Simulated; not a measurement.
TaN

```
CELL_PARAMETERS angstrom
6.24327 0.00000 0.00465
-3.12164 5.40683 -0.00465
-1.55892 0.90004 2.54756
ATOMIC_POSITIONS crystal
Ta 0.25000 0.25000 0.50000
Ta 0.75000 0.25000 0.50000
Ta 0.25000 0.75000 0.50000
Ta 0.75000 0.75000 0.50000
N 0.00000 0.50000 0.00000
N 0.50000 0.50000 0.00000
N 0.00000 0.00000 0.00000
N 0.50000 0.00000 0.00000
```

Space group Fm-3m.

The calculation used DFT PBE, scalar-relativistic, plane waves, PAW.

The density is the valence pseudo-density of a PAW calculation; it isn't the true density close to the nuclei.

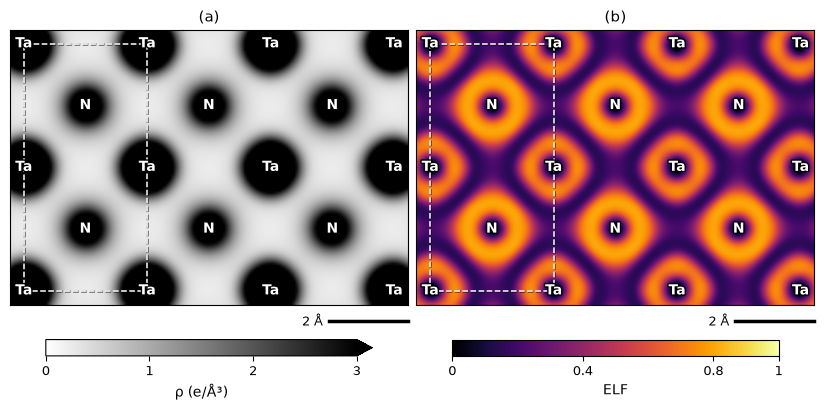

Figure 1. (a) valence electron density; (b) electron localisation function on the (11̄0) plane of the calculation cell.

What do the fields say about this system?

Answer. The section cuts through Ta and N sites.
Ta–N (2.21 Å): ρ is about 0.53 e/Å³ halfway; the ELF peaks at about 0.80 in the valence shell of N, 0.7 Å from its nucleus, and is about 0.15 at the midpoint (no localised pair shows between them).
Ta–Ta (3.12 Å): ρ is about 0.23 e/Å³ halfway; the ELF is about 0.20 at the midpoint (no localised pair shows between them).
Between the atoms the lowest density in this plane is 0.23 e/Å³.
The features right at Ta lie inside the PAW spheres, where the map follows smoothed inner orbitals and isn't to be read closely.

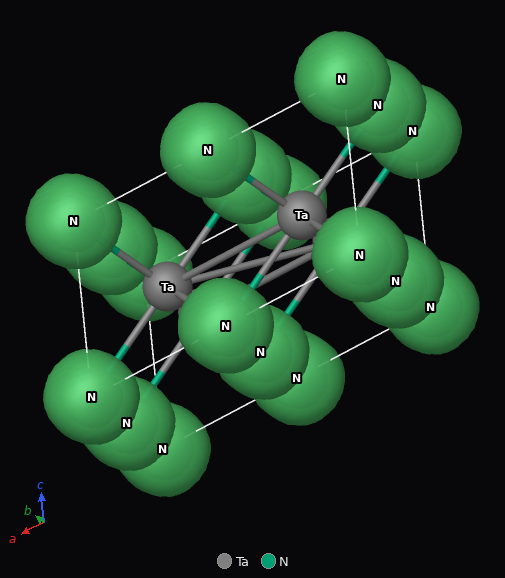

Figure 2. Isosurface of the electron localisation function at 0.75 (green), seen at an oblique angle. Only the valence region is drawn (cores and ρ < 0.01 e/Å³ removed). Sticks mark near contacts.

What do the ELF domains correspond to?

Answer. At this value the surface marks out four regions wrapped around N (the valence shell of each), counted in one cell of 8 atoms. Any copies at cell faces, edges or corners count once.

Does the calculation give a band gap?

Answer. It has no gap at the Fermi level in this calculation; for some compounds with open d or f shells that is a failure of the functional, or of the magnetic order tried, and not a property.

Timing: the PBE cell relaxation behind this (8 atoms in its input) took 38 s of wall time on 8 threads of Intel Xeon at 2.5 GHz (Skylake/Cascade Lake), with a peak memory of 0.83 GiB. Launch command: `dft run input.yaml --threads 8 --pin off --max-ram 20480MiB --backend cpu --events-out ev --progress --plain --runs-dir out`. The host was shared with other jobs. The program was a development build.
